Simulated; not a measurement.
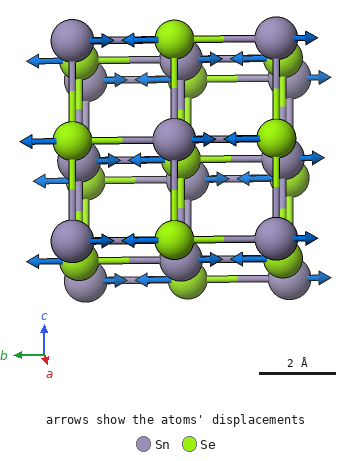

The lowest optical mode of crystalline SnSe relaxed at 25 GPa, space group Fm-3m (No. 225), at the zone centre. Displacements are drawn as blue arrows; their common scale and sign are arbitrary. A ball-and-stick model of the conventional cell (4 times the calculation's cell), seen from a free direction. Lengths and directions refer to the drawn axes.

Theory: DFT LDA, scalar-relativistic, plane waves, PAW. Settings: plane-wave cutoff 420 eV; k-point mesh 12 × 12 × 12; occupations fixed; target pressure 25 GPa; no spin polarisation.

Frequencies are those without the non-analytic (LO–TO) term.

Is the structure stable against all modes at this point?

Yes: this softest mode has a real frequency, and so have all others here. That speaks for this wave vector alone: the rest of the zone isn't judged here. This is the T₁u mode (triply degenerate; one member of the set is drawn) at 4.65 THz, the only optical level, infrared-active by symmetry. The Se sublattice moves against the Sn sublattice, along b; it stretches short Se–Sn bonds (2.72 Å); the kinetic energy is shared as Se 60 %, Sn 40 %.

Timing: the LDA phonon run behind this took 11 s of wall time on one thread of AMD EPYC 9R45 (Zen 5), with a peak memory of 0.75 GiB. Launch command: `dft run input.yaml --threads 1 --pin off --max-ram 3072MiB --backend cpu --events-out ev --progress --plain --runs-dir out`. The host was shared, and the program was a development build.
